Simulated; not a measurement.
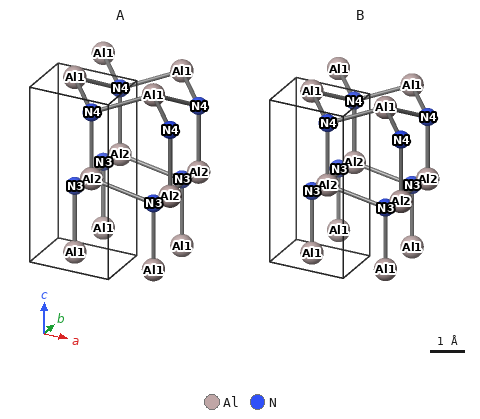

Two geometries of a crystal of AlN (a generated structure, set up in P6_3mc) (coarse preliminary run), drawn at one scale. One is the start of a relaxation, the other its converged end. The picture is a ball-and-stick view of the cell of the calculation, repeated 2 × 2 × 1 with one cell outlined, seen slightly off an axis.

Theory: DFT PBE, scalar-relativistic, plane waves, PAW. Set-up: plane-wave cutoff 420 eV; k-point mesh 6 × 6 × 4; occupations gaussian; smearing width 0.1 eV; no spin polarisation; cell and atoms relaxed; force threshold 0.05 eV/Å; at most 60 steps.

Q: Which of the two is the end point?

A: Structure B is the relaxed one. Case: In → Al on all its sites, cell and atoms relaxed. Over 4 accepted moves (5 points after the start) the energy falls by 1.002 eV per cell of the calculation. The largest force component goes from 0.031 to 0.022 eV/Å. The pressure goes from −26.81 to −0.42 GPa. The SCF was repeated once at an unchanged geometry on a basis and grid sized afresh for the cell, which shifted the energy by 9.4 meV per cell of the calculation at most. The largest moves relative to the cell, 0.008 Å, are those of Al1, Al2, N3 and N4. N4 goes along +c. By element the largest moves are N 0.008 Å, Al 0.008 Å. The volume changes by −18.9 %, with a = b 3.350 → 3.133 Å (−6.5 %), c 5.415 → 5.018 Å (−7.3 %). Near-neighbour distances that change, for instance: Al1–N4 2.042 → 1.903 Å, Al1–N3 2.051 → 1.917 Å. The space group stays P6_3mc (No. 186). Cost: 11 s on 1 thread of Arm Neoverse V1 (shared host), peak memory 0.29 GiB.
